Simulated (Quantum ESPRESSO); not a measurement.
# ZnCdSeS (P3m1) in Quantum ESPRESSO: equation of state

How stiff is ZnCdSeS in PBE, and what volume does it want? The cell is scaled to several volumes.

All numbers are computed with Quantum ESPRESSO 7.5; they aren't measurements. Logs are shortened: lines on timing, memory, paths and dates and some standing lists are left out, and cuts for length are marked.

## (1) The crystal as given

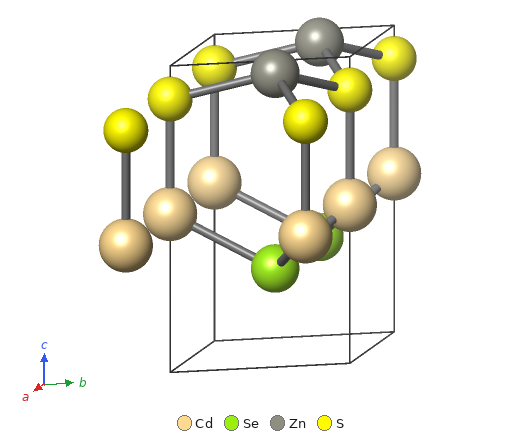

The structure, seen slightly off an axis (cadmium orange, selenium green, zinc grey, sulfur yellow).

The cell comes from a database or a generator and needn't be the stable form of this composition.

## (2) Single point, PBE, 23.44 Å³/atom

The input, pw.in:

```
&CONTROL
  calculation = 'scf'
  prefix = 'pwscf'
  outdir = './tmp'
  pseudo_dir = './pseudo'
  tstress = .true.
  disk_io = 'nowf'
/
&SYSTEM
  ibrav = 0
  nat = 4
  ntyp = 4
  ecutwfc = 60
  ecutrho = 480
  nbnd = 31
  occupations = 'smearing'
  smearing = 'fd'
  degauss = 0.00367493
/
&ELECTRONS
  conv_thr = 8d-10
  electron_maxstep = 120
  mixing_beta = 0.5
/
ATOMIC_SPECIES
Cd   112.4140 Cd.pbe-dn-rrkjus_psl.0.3.1.UPF
Se    78.9710 Se_pbe_v1.uspp.F.UPF
Zn    65.3800 Zn_pbe_v1.uspp.F.UPF
S     32.0600 s_pbe_v1.4.uspp.F.UPF
CELL_PARAMETERS angstrom
   4.0236723531    0.0000000000    0.0000000000
  -2.0118361766    3.4846024743    0.0000000000
   0.0000000000    0.0000000000    6.6882701156
ATOMIC_POSITIONS crystal
Cd     0.0000000000    0.0000000000    0.5169700000
Se     0.3333333333    0.6666666667    0.3535650000
Zn     0.3333333333    0.6666666667    0.9895030000
S      0.0000000000    0.0000000000    0.8919620000
K_POINTS automatic
8 8 4 0 0 0
```

Potentials or basis: SSSP 1.3 efficiency PBE.

The run is started by

```sh
> OMP_NUM_THREADS=1 mpirun -n 2 pw.x -nk 2 -in pw.in > pw.out
```

pw.out:

```text
This program is part of the open-source Quantum ESPRESSO suite
     for quantum simulation of materials; please cite
         "P. Giannozzi et al., J. Phys.:Condens. Matter 21 395502 (2009);
         "P. Giannozzi et al., J. Phys.:Condens. Matter 29 465901 (2017);
         "P. Giannozzi et al., J. Chem. Phys. 152 154105 (2020);
     in publications or presentations arising from this work. More details at

     file Cd.pbe-dn-rrkjus_psl.0.3.1.UPF: wavefunction(s)  4D renormalized
     Message from routine setup:
     using ibrav=0 with symmetry is DISCOURAGED, use correct ibrav instead

     K-points division:     npool     =       2
     Subspace diagonalization in iterative solution of the eigenvalue problem:
     a serial algorithm will be used

     G-vector sticks info
     --------------------
     sticks:   dense  smooth     PW     G-vecs:    dense   smooth      PW
     Sum        1915     955    283               112391    39765    6099

     Using Slab Decomposition

     bravais-lattice index     =            0
     lattice parameter (alat)  =       7.6036  a.u.
     unit-cell volume          =     632.8288 (a.u.)^3
     number of atoms/cell      =            4
     number of atomic types    =            4
     number of electrons       =        44.00
     number of Kohn-Sham states=           31
     kinetic-energy cutoff     =      60.0000  Ry
     charge density cutoff     =     480.0000  Ry
     scf convergence threshold =      8.0E-10
     mixing beta               =       0.5000
     number of iterations used =            8  plain     mixing
     Exchange-correlation=  SLA  PW   PBX  PBC
                           (   1   4   3   4   0   0   0)

     celldm(1)=   7.603639  celldm(2)=   0.000000  celldm(3)=   0.000000
     celldm(4)=   0.000000  celldm(5)=   0.000000  celldm(6)=   0.000000

     crystal axes: (cart. coord. in units of alat)
               a(1) = (   1.000000   0.000000   0.000000 )
               a(2) = (  -0.500000   0.866025   0.000000 )
               a(3) = (   0.000000   0.000000   1.662230 )

     reciprocal axes: (cart. coord. in units 2 pi/alat)
               b(1) = (  1.000000  0.577350 -0.000000 )
               b(2) = (  0.000000  1.154701  0.000000 )
               b(3) = (  0.000000 -0.000000  0.601601 )

     PseudoPot. # 1 for Cd read from file:
     Cd.pbe-dn-rrkjus_psl.0.3.1.UPF
     Pseudo is Ultrasoft + core correction, Zval = 12.0
     Generated using "atomic" code by A. Dal Corso  v.5.0.99 svn rev. 10869
     Using radial grid of 1239 points,  6 beta functions with:
                l(1) =   0
                l(2) =   0
                l(3) =   1
                l(4) =   1
                l(5) =   2
                l(6) =   2
     Q(r) pseudized with 0 coefficients

     PseudoPot. # 2 for Se read from file:
     Se_pbe_v1.uspp.F.UPF
     Pseudo is Ultrasoft + core correction, Zval =  6.0
     Generated by new atomic code, or converted to UPF format
     Using radial grid of  877 points,  6 beta functions with:
                l(1) =   0
                l(2) =   0
                l(3) =   1
                l(4) =   1
                l(5) =   2
                l(6) =   2
     Q(r) pseudized with  8 coefficients,  rinner =    1.300   1.300   1.300
                                                       1.300   1.300

     PseudoPot. # 3 for Zn read from file:
     Zn_pbe_v1.uspp.F.UPF
     Pseudo is Ultrasoft, Zval = 20.0
     Generated by new atomic code, or converted to UPF format
     Using radial grid of  943 points,  6 beta functions with:
                l(1) =   0
                l(2) =   0
                l(3) =   1
                l(4) =   1
                l(5) =   2
                l(6) =   2
     Q(r) pseudized with  8 coefficients,  rinner =    1.100   1.100   1.100
                                                       1.100   1.100

     PseudoPot. # 4 for S  read from file:
     s_pbe_v1.4.uspp.F.UPF
     Pseudo is Ultrasoft + core correction, Zval =  6.0
     Generated by new atomic code, or converted to UPF format
     Using radial grid of  907 points,  6 beta functions with:
                l(1) =   0
                l(2) =   0
                l(3) =   1
                l(4) =   1
                l(5) =   2
                l(6) =   2
     Q(r) pseudized with  8 coefficients,  rinner =    1.300   1.300   1.300
                                                       1.300   1.300

     atomic species   valence    mass     pseudopotential
     Cd               12.00   112.41400     Cd( 1.00)
     Se                6.00    78.97100     Se( 1.00)
     Zn               20.00    65.38000     Zn( 1.00)
     S                 6.00    32.06000     S ( 1.00)

      6 Sym. Ops. (no inversion) found

   Cartesian axes

     site n.     atom                  positions (alat units)
         1        Cd     tau(   1) = (   0.0000000   0.0000000   0.8593232  )
         2        Se     tau(   2) = (  -0.0000000   0.5773503   0.5877065  )
         3        Zn     tau(   3) = (  -0.0000000   0.5773503   1.6447819  )
         4        S      tau(   4) = (   0.0000000   0.0000000   1.4826463  )

     number of k points=    35  Fermi-Dirac smearing, width (Ry)=  0.0037
                       cart. coord. in units 2pi/alat
        k(    1) = (   0.0000000   0.0000000   0.0000000), wk =   0.0078125
        k(    2) = (   0.0000000   0.0000000   0.1504003), wk =   0.0156250
        k(    3) = (   0.0000000   0.0000000  -0.3008007), wk =   0.0078125
        k(    4) = (   0.0000000   0.1443376   0.0000000), wk =   0.0468750
        k(    5) = (   0.0000000   0.1443376   0.1504003), wk =   0.0468750
        k(    6) = (   0.0000000   0.1443376  -0.3008007), wk =   0.0468750
[... 27 lines left out ...]
        k(   34) = (  -0.1250000  -0.3608439   0.1504003), wk =   0.0937500
        k(   35) = (  -0.1250000  -0.5051815   0.1504003), wk =   0.0937500

     Dense  grid:   112391 G-vectors     FFT dimensions: (  54,  54,  90)

     Smooth grid:    39765 G-vectors     FFT dimensions: (  40,  40,  64)

     Initial potential from superposition of free atoms

     starting charge      43.9949, renormalised to      44.0000
     Starting wfcs are   30 randomized atomic wfcs +    1 random wfcs

     Self-consistent Calculation

     iteration #  1     ecut=    60.00 Ry     beta= 0.50
     Davidson diagonalization with overlap
     ethr =  1.00E-02,  avg # of iterations =  4.6

     Threshold (ethr) on eigenvalues was too large:
     Diagonalizing with lowered threshold

     Davidson diagonalization with overlap
     ethr =  4.46E-04,  avg # of iterations =  1.5

     total energy              =    -651.63078166 Ry
     estimated scf accuracy    <       0.19677555 Ry
[... 19 lines left out ...]
     total energy              =    -651.68591957 Ry
     estimated scf accuracy    <       0.00070047 Ry

     iteration #  5     ecut=    60.00 Ry     beta= 0.50
     Davidson diagonalization with overlap
     c_bands:  1 eigenvalues not converged
     ethr =  1.59E-06,  avg # of iterations =  4.9

     total energy              =    -651.68599748 Ry
     estimated scf accuracy    <       0.00009614 Ry

     iteration #  6     ecut=    60.00 Ry     beta= 0.50
     Davidson diagonalization with overlap
     ethr =  2.19E-07,  avg # of iterations =  3.3
[... 25 lines left out ...]
     iteration # 10     ecut=    60.00 Ry     beta= 0.50
     Davidson diagonalization with overlap
     ethr =  7.29E-12,  avg # of iterations =  4.5

     End of self-consistent calculation

          k = 0.0000 0.0000 0.0000 (  4975 PWs)   bands (ev):

  -119.1324 -73.3118 -73.2987 -73.2987  -6.8645  -6.1783  -1.6525  -1.6525
    -1.4815  -1.2925  -1.2925  -0.4050  -0.4050  -0.0812  -0.0714  -0.0714
     1.0742   4.9136   4.9136   5.8324   6.4135   6.4135   7.1515   8.9397
    12.0095  12.0095  12.2819  13.6935  13.6935  14.5072  15.8032
[... 73 lines left out ...]
  -119.1324 -73.3117 -73.2987 -73.2987  -6.2445  -6.1006  -1.5465  -1.5394
    -1.3825  -1.2359  -1.2069  -0.3140  -0.2788  -0.1523  -0.0575  -0.0507
     1.5460   2.2279   4.1724   4.2982   4.5689   5.3242   9.0982   9.6079
    10.7251  11.8450  13.5317  14.0694  14.4526  14.7857  15.9898

          k = 0.0000-0.5774 0.0000 (  4970 PWs)   bands (ev):

  -119.1324 -73.3117 -73.2988 -73.2987  -6.2289  -5.9979  -1.5312  -1.5070
    -1.3048  -1.2132  -1.1500  -0.2697  -0.2494  -0.0917  -0.0451   0.0572
     1.3345   2.3207   3.0182   3.8056   4.4623   5.5279   9.2317   9.9267
    10.9480  12.6912  12.7412  13.9107  14.3517  16.6058  16.8634

          k = 0.0000-0.5774 0.1504 (  4958 PWs)   bands (ev):

  -119.1324 -73.3117 -73.2988 -73.2987  -6.1984  -6.0209  -1.5303  -1.5251
    -1.3338  -1.2132  -1.1220  -0.2732  -0.2551  -0.1038  -0.0470   0.0628
     1.1911   2.0486   3.5741   3.9122   4.7097   5.3676   8.9436   9.6985
    11.0670  11.9810  13.1575  13.5213  14.8677  15.9321  17.0851

          k = 0.0000-0.5774-0.3008 (  4976 PWs)   bands (ev):

  -119.1324 -73.3117 -73.2988 -73.2987  -6.1543  -6.0574  -1.5420  -1.5294
    -1.3621  -1.2132  -1.0957  -0.2755  -0.2609  -0.1184  -0.0487   0.0654
     1.1130   1.8204   4.0439   4.3981   4.5745   5.1846   8.9745   9.3390
    10.5979  11.6313  13.9699  14.2187  14.5404  14.9065  16.7080
[... 101 lines left out ...]
  -119.1324 -73.3117 -73.2987 -73.2987  -6.0912  -6.0320  -1.5797  -1.4226
    -1.3603  -1.2849  -0.9966  -0.2694  -0.1900  -0.1159  -0.0843   0.1433
     1.2377   1.9503   3.0330   3.8921   4.6539   4.8425   9.9177  10.0551
    11.5013  11.8780  12.6594  13.6007  14.4411  15.5574  15.8639

          k = 0.0000-0.1443 0.1504 (  4988 PWs)   bands (ev):

  -119.1324 -73.3118 -73.2987 -73.2987  -6.7157  -6.2248  -1.6282  -1.6218
    -1.5333  -1.3034  -1.2913  -0.3993  -0.3808  -0.2413  -0.0751  -0.0717
     1.8355   4.1332   4.7088   4.7919   5.7966   6.1764   8.5848   9.6125
    11.7128  12.1055  12.3468  12.6390  13.7978  14.1708  15.5647

          k = 0.0000-0.2887 0.1504 (  4975 PWs)   bands (ev):

  -119.1324 -73.3117 -73.2987 -73.2987  -6.5271  -6.1251  -1.5763  -1.5364
    -1.4742  -1.3098  -1.2740  -0.3737  -0.3253  -0.1772  -0.0745  -0.0682
     1.8972   3.2025   3.8076   4.4018   5.3417   5.8215   9.2941   9.7469
    11.4164  12.1216  12.7051  12.9323  14.3842  14.5533  15.0474

          k = 0.0000-0.4330 0.1504 (  4957 PWs)   bands (ev):

  -119.1324 -73.3117 -73.2987 -73.2987  -6.3093  -6.0400  -1.5400  -1.5121
    -1.3658  -1.2361  -1.2325  -0.3217  -0.2734  -0.1183  -0.0565  -0.0012
     1.4968   2.4853   3.3751   4.0505   4.9875   5.4954   9.2114   9.6471
    11.0567  12.0357  13.1448  13.6169  14.3384  15.5253  16.0940

          k =-0.1250-0.3608 0.1504 (  4970 PWs)   bands (ev):

  -119.1324 -73.3117 -73.2987 -73.2987  -6.3783  -6.0626  -1.5699  -1.4678
    -1.4225  -1.2882  -1.2324  -0.3334  -0.2854  -0.1513  -0.0698  -0.0257
     1.7408   2.7914   3.4764   3.9340   5.1476   5.2815   9.6253  10.1208
    11.2129  12.1869  12.7853  12.9909  14.3142  14.7997  15.7619

          k =-0.1250-0.5052 0.1504 (  4954 PWs)   bands (ev):

  -119.1324 -73.3117 -73.2988 -73.2987  -6.2027  -6.0189  -1.5570  -1.4766
    -1.3418  -1.2450  -1.1167  -0.2771  -0.2512  -0.1074  -0.0610   0.0731
     1.3284   2.1870   3.3751   3.7882   4.7788   4.9828   9.5325  10.1328
    11.0224  12.0793  12.6441  13.9541  14.5774  15.4916  16.4297

     the Fermi energy is     6.8130 ev

!    total energy              =    -651.68603034 Ry
     estimated scf accuracy    <          1.2E-10 Ry
     smearing contrib. (-TS)   =      -0.00000058 Ry
     internal energy E=F+TS    =    -651.68602975 Ry

     The total energy is F=E-TS. E is the sum of the following terms:
     one-electron contribution =    -541.02845391 Ry
     hartree contribution      =     291.27292871 Ry
     xc contribution           =    -123.36056082 Ry
     ewald contribution        =    -278.56994374 Ry

     convergence has been achieved in  10 iterations

     Computing stress (Cartesian axis) and pressure

          total   stress  (Ry/bohr**3)                   (kbar)     P=       34.23
   0.00022089   0.00000000   0.00000000           32.49        0.00        0.00
   0.00000000   0.00022089  -0.00000000            0.00       32.49       -0.00
   0.00000000   0.00000000   0.00025639            0.00        0.00       37.72

=------------------------------------------------------------------------------=
   JOB DONE.
=------------------------------------------------------------------------------=
```

Wall time 86 s (2 MPI ranks of Intel Xeon Platinum 8259CL at 2.50GHz (Skylake/Cascade Lake), shared host); peak memory 0.64 GiB.

Results:

| Item | Value |
| --- | --- |
| Free energy | -8866.6401 eV |
| Pressure | 3.4 GPa |
| Band gap on the k mesh | 0.74 eV, direct |

## (3) Single point, PBE, 23.94 Å³/atom

pw.in, as its differences from that of step 2:

```diff
@@ -30,5 +30,5 @@
 CELL_PARAMETERS angstrom
-   4.0236723531    0.0000000000    0.0000000000
-  -2.0118361766    3.4846024743    0.0000000000
-   0.0000000000    0.0000000000    6.6882701156
+   4.0520090075    0.0000000000    0.0000000000
+  -2.0260045038    3.5091427369    0.0000000000
+   0.0000000000    0.0000000000    6.7353721612
 ATOMIC_POSITIONS crystal
```

Potentials or basis: SSSP 1.3 efficiency PBE.

The run is started by

```sh
> OMP_NUM_THREADS=1 mpirun -n 2 pw.x -nk 2 -in pw.in > pw.out
```

Wall time 90 s (2 MPI ranks of Intel Xeon Platinum 8259CL at 2.50GHz (Skylake/Cascade Lake), shared host); peak memory 0.64 GiB.

It converged, with:

| Item | Value |
| --- | --- |
| Free energy | -8866.6742 eV |
| Pressure | 2.0 GPa |
| Band gap on the k mesh | 0.68 eV, direct |

## (4) Single point, PBE, 24.44 Å³/atom

pw.in, as its differences from that of step 3:

```diff
@@ -30,5 +30,5 @@
 CELL_PARAMETERS angstrom
-   4.0520090075    0.0000000000    0.0000000000
-  -2.0260045038    3.5091427369    0.0000000000
-   0.0000000000    0.0000000000    6.7353721612
+   4.0799547803    0.0000000000    0.0000000000
+  -2.0399773902    3.5333444861    0.0000000000
+   0.0000000000    0.0000000000    6.7818244716
 ATOMIC_POSITIONS crystal
```

The run is started by

```sh
> OMP_NUM_THREADS=1 mpirun -n 2 pw.x -nk 2 -in pw.in > pw.out
```

It took 89 s on 2 MPI ranks of Intel Xeon Platinum 8259CL at 2.50GHz (Skylake/Cascade Lake), shared host; peak memory 0.66 GiB.

The run converged. Its results:

```
Free energy            : -8866.6917 eV
Pressure               : 0.8 GPa
Band gap on the k mesh : 0.62 eV, direct
```

## (5) Single point, PBE, 24.94 Å³/atom

pw.in, as its differences from that of step 4:

```diff
@@ -30,5 +30,5 @@
 CELL_PARAMETERS angstrom
-   4.0799547803    0.0000000000    0.0000000000
-  -2.0399773902    3.5333444861    0.0000000000
-   0.0000000000    0.0000000000    6.7818244716
+   4.1075228786    0.0000000000    0.0000000000
+  -2.0537614393    3.5572191595    0.0000000000
+   0.0000000000    0.0000000000    6.8276490000
 ATOMIC_POSITIONS crystal
```

The run is started by

```sh
> OMP_NUM_THREADS=1 mpirun -n 2 pw.x -nk 2 -in pw.in > pw.out
```

Wall time 90 s (2 MPI ranks of Intel Xeon Platinum 8259CL at 2.50GHz (Skylake/Cascade Lake), shared host); peak memory 0.68 GiB.

Results (log left out):

| Quantity | Value |
| --- | --- |
| Free energy | -8866.6943 eV |
| Pressure | -0.4 GPa |
| Band gap on the k mesh | 0.57 eV, direct |

## (6) Single point, PBE, 25.44 Å³/atom

pw.in, as its differences from that of step 5:

```diff
@@ -30,5 +30,5 @@
 CELL_PARAMETERS angstrom
-   4.1075228786    0.0000000000    0.0000000000
-  -2.0537614393    3.5572191595    0.0000000000
-   0.0000000000    0.0000000000    6.8276490000
+   4.1347258096    0.0000000000    0.0000000000
+  -2.0673629048    3.5807775888    0.0000000000
+   0.0000000000    0.0000000000    6.8728665363
 ATOMIC_POSITIONS crystal
```

Potentials or basis: SSSP 1.3 efficiency PBE.

The run is started by

```sh
> OMP_NUM_THREADS=1 mpirun -n 2 pw.x -nk 2 -in pw.in > pw.out
```

It took 1.7 min on 2 MPI ranks of Intel Xeon Platinum 8259CL at 2.50GHz (Skylake/Cascade Lake), shared host; peak memory 0.68 GiB.

Results (log left out):

* Free energy: -8866.6836 eV
* Pressure: -1.4 GPa
* Band gap on the k mesh: 0.51 eV, direct

## (7) Single point, PBE, 25.94 Å³/atom

pw.in, as its differences from that of step 6:

```diff
@@ -30,5 +30,5 @@
 CELL_PARAMETERS angstrom
-   4.1347258096    0.0000000000    0.0000000000
-  -2.0673629048    3.5807775888    0.0000000000
-   0.0000000000    0.0000000000    6.8728665363
+   4.1615754309    0.0000000000    0.0000000000
+  -2.0807877154    3.6040300429    0.0000000000
+   0.0000000000    0.0000000000    6.9174967903
 ATOMIC_POSITIONS crystal
```

The run is started by

```sh
> OMP_NUM_THREADS=1 mpirun -n 2 pw.x -nk 2 -in pw.in > pw.out
```

Run time: 1.7 min. Hardware: 2 MPI ranks of Intel Xeon Platinum 8259CL at 2.50GHz (Skylake/Cascade Lake), shared host; peak memory 0.7 GiB.

Results (log left out):

| Item | Value |
| --- | --- |
| Free energy | -8866.6610 eV |
| Pressure | -2.3 GPa |
| Band gap on the k mesh | 0.46 eV, direct |

## (8) Single point, PBE, 26.44 Å³/atom

pw.in, as its differences from that of step 7:

```diff
@@ -30,5 +30,5 @@
 CELL_PARAMETERS angstrom
-   4.1615754309    0.0000000000    0.0000000000
-  -2.0807877154    3.6040300429    0.0000000000
-   0.0000000000    0.0000000000    6.9174967903
+   4.1880829954    0.0000000000    0.0000000000
+  -2.0940414977    3.6269862672    0.0000000000
+   0.0000000000    0.0000000000    6.9615584674
 ATOMIC_POSITIONS crystal
```

The run is started by

```sh
> OMP_NUM_THREADS=1 mpirun -n 2 pw.x -nk 2 -in pw.in > pw.out
```

It took 1.8 min on 2 MPI ranks of Intel Xeon Platinum 8259CL at 2.50GHz (Skylake/Cascade Lake), shared host; peak memory 0.72 GiB.

It converged, with:

```
Free energy            : -8866.6279 eV
Pressure               : -3.1 GPa
Band gap on the k mesh : 0.41 eV, direct
```

## (9) Equation of state, PBE

Potentials or basis: SSSP 1.3 efficiency PBE.

No new run: the results of the series are fitted here.

What came out:

```yaml
Equilibrium_volume: 24.78 Å³/atom
Bulk_modulus_at_fixed_shape_and_positions: 55 GPa
Pressure_derivative_of_the_bulk_modulus: 4.6
```

Energy against volume, from the lowest point:
```
volume (Å³/atom)  energy (meV/atom)
          23.444              13.53
          23.943               5.01
          24.442               0.65
          24.940               0.00
          25.439               2.68
          25.938               8.32
          26.437              16.61
```

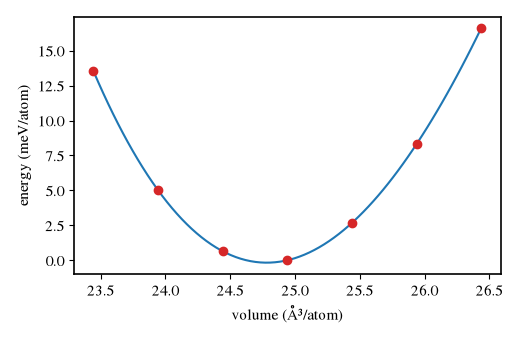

E(V) and its fit.

Caveat: the cell was scaled at fixed shape and fractional positions, which overstates the stiffness of a crystal with free parameters, most of all of layers and chains.
